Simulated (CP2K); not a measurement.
# A series of single points on MgO

System: MgO (P6₃mc, 4 atoms in the cell).
Method: Kohn-Sham DFT of a periodic cell, PBE, GTH-PBE with UZH-TZVP basis, no spin polarisation (CP2K 2026.2).

The 6 runs differ only in the geometry, by an even scaling of the cell at fixed fractional positions. The structure derives from a Materials Project entry.

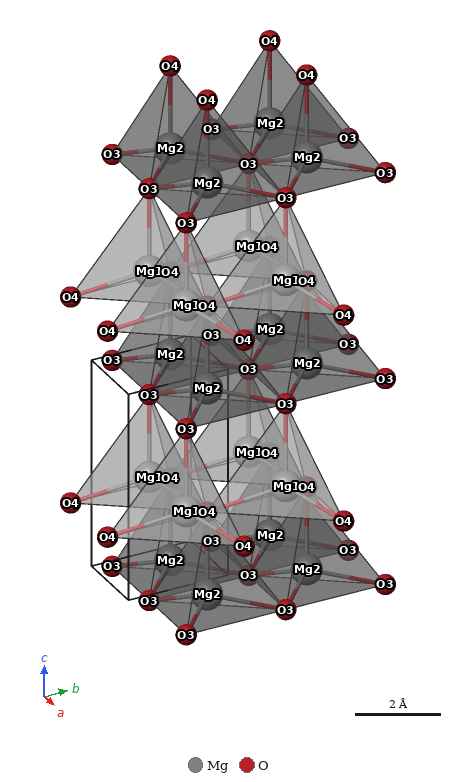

Figure 1. The structure of run 4 (polyhedral view of the cell of the calculation, repeated 2 × 2 × 2, seen slightly off an axis; polyhedra are completed across the faces of the cell; atoms are numbered from 1 in the order of the input).

## Input of run 4
```
&GLOBAL
  PROJECT mgo_eos
  RUN_TYPE ENERGY_FORCE
  PRINT_LEVEL LOW
&END GLOBAL
&FORCE_EVAL
  METHOD QS
  STRESS_TENSOR ANALYTICAL
  &DFT
    BASIS_SET_FILE_NAME BASIS_MOLOPT_UZH
    POTENTIAL_FILE_NAME POTENTIAL_UZH
    WFN_RESTART_FILE_NAME previous-RESTART.kp
    &MGRID
      CUTOFF 1400
      REL_CUTOFF 60
      NGRIDS 4
    &END MGRID
    &QS
      METHOD GPW
      EPS_DEFAULT 1.0E-10
    &END QS
    &KPOINTS
      SCHEME MONKHORST-PACK 9 9 6
      GAMMA_CENTERED T
      SYMMETRY T
      SYMMETRY_BACKEND SPGLIB
    &END KPOINTS
    &SCF
      SCF_GUESS RESTART
      EPS_SCF 1.0E-6
      MAX_SCF 100
      ADDED_MOS 14
      CHOLESKY OFF
      EPS_EIGVAL 1.0E-7
      &DIAGONALIZATION ON
        ALGORITHM STANDARD
      &END DIAGONALIZATION
      &MIXING ON
        METHOD BROYDEN_MIXING
        ALPHA 0.4
        BETA 1.5
        NBUFFER 8
      &END MIXING
      &SMEAR ON
        METHOD FERMI_DIRAC
        ELECTRONIC_TEMPERATURE [K] 580.226
      &END SMEAR
    &END SCF
    &XC
      &XC_FUNCTIONAL PBE
      &END XC_FUNCTIONAL
    &END XC
    &PRINT
      &KPOINTS ON
      &END KPOINTS
      &MULLIKEN ON
      &END MULLIKEN
      &MO ON
        ENERGIES T
        OCCUPATION_NUMBERS T
        &EACH
          QS_SCF 0
        &END EACH
        ADD_LAST NUMERIC
      &END MO
    &END PRINT
  &END DFT
  &SUBSYS
    &CELL
      A 3.3296934990 0.0000000000 0.0000000000
      B -1.6648467495 2.8835991569 0.0000000000
      C 0.0000000000 0.0000000000 5.0158818481
      PERIODIC XYZ
    &END CELL
    &COORD
      SCALED
      Mg  0.6666666667 0.3333333333 0.5021597400
      Mg  0.3333333333 0.6666666667 0.0021597400
      O   0.6666666667 0.3333333333 0.9024402600
      O   0.3333333333 0.6666666667 0.4024402600
    &END COORD
    &KIND Mg
      BASIS_SET TZVP-MOLOPT-PBE-GTH-q10
      POTENTIAL GTH-PBE-q10
    &END KIND
    &KIND O
      BASIS_SET TZVP-MOLOPT-PBE-GTH-q6
      POTENTIAL GTH-PBE-q6
    &END KIND
    &PRINT
      &ATOMIC_COORDINATES ON
      &END ATOMIC_COORDINATES
      &CELL ON
      &END CELL
      &SYMMETRY ON
      &END SYMMETRY
    &END PRINT
  &END SUBSYS
  &PRINT
    &FORCES ON
    &END FORCES
    &STRESS_TENSOR ON
    &END STRESS_TENSOR
  &END PRINT
&END FORCE_EVAL
```

Command:
```bash
OMP_NUM_THREADS=1 cp2k.psmp -i mgo_eos.inp -o mgo_eos.out
```

Lattice vectors (Å) and fractional positions of run 4:
```
   3.329693    0.000000    0.000000
  -1.664847    2.883599    0.000000
   0.000000    0.000000    5.015882
Mg  0.666667  0.333333  0.502160
Mg  0.333333  0.666667  0.002160
O   0.666667  0.333333  0.902440
O   0.333333  0.666667  0.402440
```

Run 3 differs from it as follows:
```diff
-      A 3.3296934990 0.0000000000 0.0000000000
-      B -1.6648467495 2.8835991569 0.0000000000
-      C 0.0000000000 0.0000000000 5.0158818481
+      A 3.2855864049 0.0000000000 0.0000000000
+      B -1.6427932025 2.8454012930 0.0000000000
+      C 0.0000000000 0.0000000000 4.9494385035
```

## Results, with one run withheld

| run | volume per atom (Å³) | free energy per atom, from the lowest run given (meV) | pressure (GPa) | gap on the mesh (eV) |
| --- | --- | --- | --- | --- |
| 1 | 11.096 | 62.20 | 16.02 | 3.71 |
| 2 | 11.332 | 41.17 | 12.59 | 3.59 |
| 3 | 11.568 | ? | ? | ? |
| 4 | 12.040 | 5.24 | 4.08 | 3.26 |
| 5 | 12.276 | 0.98 | 1.74 | 3.16 |
| 6 | 12.512 | 0.00 | −0.38 | 3.06 |

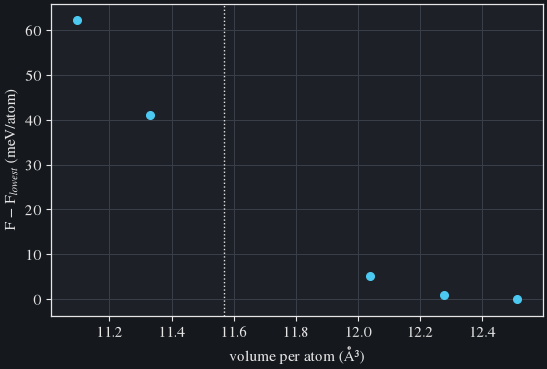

Figure 2. Free energy per atom of the runs given; the dotted line marks run 3.

What should run 3 give?

A cubic polynomial in V^(−2/3) (the Birch–Murnaghan form), fitted to the 5 runs given, misses them by under 0.01 meV per atom. With x = V^(−2/3) − 0.19261 Å⁻², it reads F = 12.061 + 3654.1 x + 2.7547e+05 x² − 16660 x³ (meV per atom). At run 3 it gives 24.96 meV per atom, and the run itself gives 24.95. The slope of the fit gives a pressure −dF/dV of 9.48 GPa there, and the run prints 9.47 GPa. The fit has its minimum at 12.468 Å³ per atom, where V d²F/dV² gives 109 GPa. Cell shape and fractional positions are held, so this is the stiffness under even scaling; the relaxed bulk modulus wasn't computed. The gap on the mesh goes, without turning, from 3.71 eV in run 1 to 3.06 eV in run 6; run 3 has 3.48 eV. These are gaps of this functional on this mesh, which can miss the band edges; they aren't the measured gap.

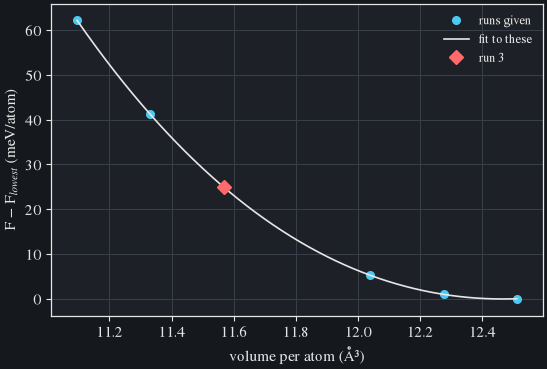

Figure 3. The fit and the withheld run.

## Some lines of the output (run 3)
```
[...]
 MO| Band gap:            0.317241 a.u.          8.632559 eV
 MO| Band gap:            0.329396 a.u.          8.963333 eV
 MO| Band gap:            0.333370 a.u.          9.071461 eV
 MO| Band gap:            0.315607 a.u.          8.588111 eV
 MO| Band gap:            0.329652 a.u.          8.970284 eV
 MO| Band gap:            0.340685 a.u.          9.270517 eV
 MO| Band gap:            0.350282 a.u.          9.531668 eV
 MO| Band gap:            0.334935 a.u.          9.114042 eV
 MO| Band gap:            0.297396 a.u.          8.092552 eV
 MO| Band gap:            0.303482 a.u.          8.258168 eV
 MO| Band gap:            0.304358 a.u.          8.281994 eV
 MO| Band gap:            0.309009 a.u.          8.408576 eV
 MO| Band gap:            0.290807 a.u.          7.913260 eV
 MO| Band gap:            0.292194 a.u.          7.951015 eV
```

Time and hardware: 6 timed runs behind this (PBE single point; inputs of 4 atoms) needed 96 s to 2 min of wall time each (median 1.7 min), on one thread of Intel Xeon at 2.7 GHz. The hosts were shared with other jobs, which can slow a run.
